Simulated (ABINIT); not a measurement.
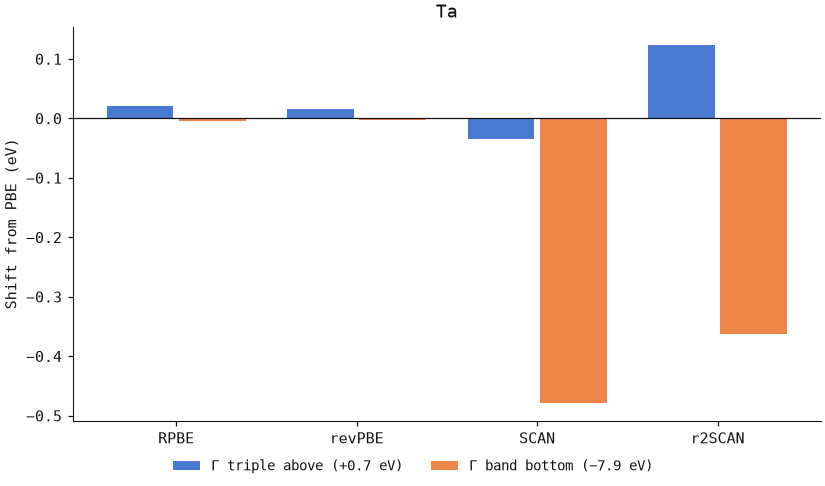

Levels near the Fermi level of bcc Ta, space group Im-3m, 1 atom in the primitive cell (cubic a = 3.303 Å), a metal, by five methods on one cell, as shifts from PBE. Each level is counted from the Fermi level of its run and named by k point, degeneracy (spin aside) and side; the legend gives its PBE energy; the band bottom is the lowest valence level above the core-like shells.

> Which method departs most from PBE, and how?

SCAN: it moves Γ triple above by −0.03 eV and Γ band bottom by −0.48 eV.

> How does the occupied bandwidth compare?

The Fermi level lies 7.91 eV (PBE), 7.92 eV (RPBE), 7.92 eV (revPBE), 8.39 eV (SCAN) and 8.28 eV (r2SCAN) above the band bottom.

| method | Γ triple above (eV) | Γ band bottom (eV) |
| --- | --- | --- |
| PBE | 0.75 | −7.91 |
| RPBE | 0.77 | −7.92 |
| revPBE | 0.76 | −7.92 |
| SCAN | 0.71 | −8.39 |
| r2SCAN | 0.87 | −8.28 |

Settings. PBE: JTH PAW PBE v2.0, 11×11×11 k mesh, 626 eV cutoff, Fermi-Dirac smearing of 0.05 eV (ABINIT 10.8.3 (patched build)). RPBE: JTH PAW PBE v2.0, 11×11×11 k mesh, 626 eV cutoff, Fermi-Dirac smearing of 0.05 eV (ABINIT 10.8.3 (patched build)). revPBE: JTH PAW PBE v2.0, 11×11×11 k mesh, 626 eV cutoff, Fermi-Dirac smearing of 0.05 eV (ABINIT). SCAN: JTH PAW PBE v2.0, 11×11×11 k mesh, 626 eV cutoff, Fermi-Dirac smearing of 0.05 eV (ABINIT). r2SCAN: JTH PAW PBE v2.0, 11×11×11 k mesh, 626 eV cutoff, Fermi-Dirac smearing of 0.05 eV (ABINIT 10.8.3 (patched build)). No run carries moments or holds spin-orbit coupling.

Spin-orbit coupling is left out, which matters for Ta. The k mesh is thin for a metal, so its Fermi level is uncertain. RPBE, revPBE, SCAN and r2SCAN: the PAW data sets were made with another functional. The Fermi levels are those of this mesh and smearing.

Wall time of the runs: RPBE band structure, 18 s; revPBE band structure, 18 s; PBE band structure, 19 s; r2SCAN band structure, 59 s; SCAN band structure, 61 s. They ran on one thread of Arm Neoverse V1. Launch command: `abinit run.abi > log 2>&1`. This isn't a like-for-like benchmark. The hosts were shared with other jobs, which can slow a run.
